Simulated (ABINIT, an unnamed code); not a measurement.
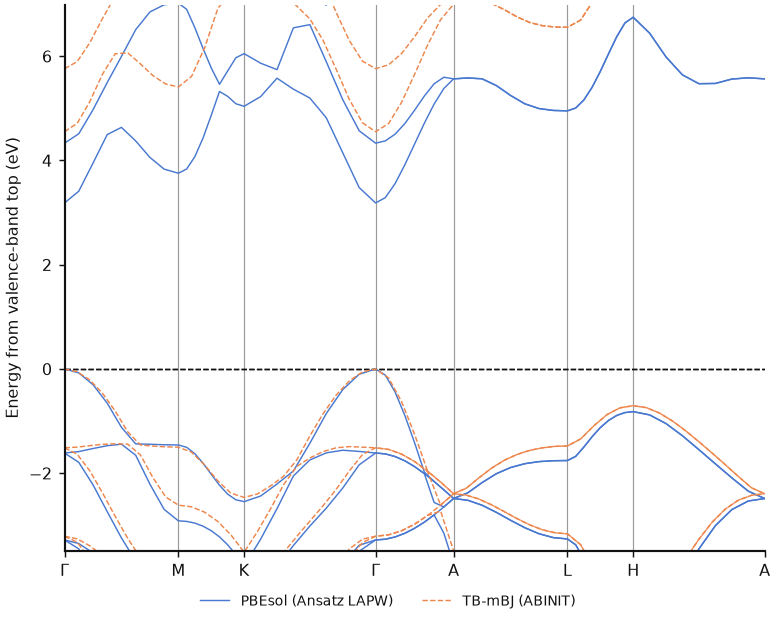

Band structures of AlN, space group P6_3/mmc, 4 atoms in the cell (a = 3.312 Å, c = 4.188 Å (hexagonal axes)), by two methods on the same cell. Each is counted from its own valence-band top.

### What changes from one method to the other?

PBEsol (unnamed-code LAPW) gives a gap of 3.19 eV along the path and TB-mBJ (ABINIT) gives a gap of 4.55 eV along the path.

Settings. PBEsol (unnamed-code LAPW): all-electron LAPW, no spin polarisation, no spin-orbit coupling, 9×9×7 k mesh, Fermi-Dirac smearing of 0.05 eV (unnamed code). TB-mBJ (ABINIT): JTH PAW LDA v2.0, no spin polarisation, no spin-orbit coupling, 9×9×7 k mesh, 844 eV cutoff, Fermi-Dirac smearing of 0.05 eV (ABINIT 10.8.3 (patched build)).

Bands are joined in order of energy. The two runs differ in program as well. The usual form of AlN is wurtzite. LDA, GGA and most meta-GGA functionals understate gaps. TB-mBJ (ABINIT): the constant c of TB-mBJ comes from the pseudo density here, which moves gaps by up to 0.3 eV between sets of potentials. TB-mBJ (ABINIT): the PAW data sets were made with another functional.

Wall time with 4 atoms in the input: PBEsol band structure in the unnamed code, 6.7 s on 2 threads of Intel Xeon Platinum 8488C (Sapphire Rapids). The hosts were shared, so the times are rough. The unnamed code was a development build.
